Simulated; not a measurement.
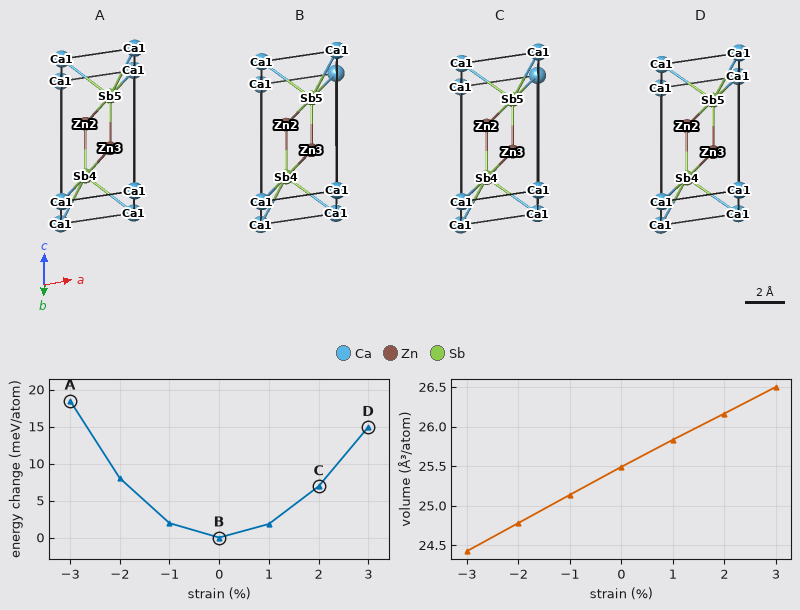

Members of a series of calculations on solid CaZn2Sb2 (set up in P-3m1), marked on the first curve. A ball-and-stick model of the cell of the calculation, seen from a free direction.

The calculation used DFT r2SCAN, scalar-relativistic, plane waves, PAW. Set-up: plane-wave cutoff 500 eV; k-point mesh 12 × 12 × 6; occupations gaussian; smearing width 0.01 eV; no spin polarisation.

### Which kind of strain is it, and how does the structure respond?

Biaxial strain in the a–b plane, c and atoms relaxed. A (strain −3.0 %): energy change 18.5 meV/atom, volume 24.42 Å³ per atom. B (strain 0.0 %): energy change 0.0 meV/atom, volume 25.49 Å³ per atom. C (strain 2.0 %): energy change 6.9 meV/atom, volume 26.16 Å³ per atom. D (strain 3.0 %): energy change 14.9 meV/atom, volume 26.50 Å³ per atom. The rest compares A with D. The drawn cell changes as follows: a = b 4.307 → 4.574 Å (+6.2 %), c 7.600 → 7.313 Å (−3.8 %); the volume changes by +8.5 %. Some distances before and after: Sb–Zn 2.640 → 2.746 Å, Ca–Sb 3.170 → 3.251 Å, Sb–Zn 2.782 → 2.769 Å.

Wall-clock times with 5 atoms in the input, where recorded: r2SCAN single point, 49 s; r2SCAN cell relaxation (6 runs), 3.5 to 4.6 min each. They ran on one thread of Intel Xeon at 2.7 GHz. The times give a sense of scale, and aren't a controlled comparison. The hosts were shared, and the program was a development build.
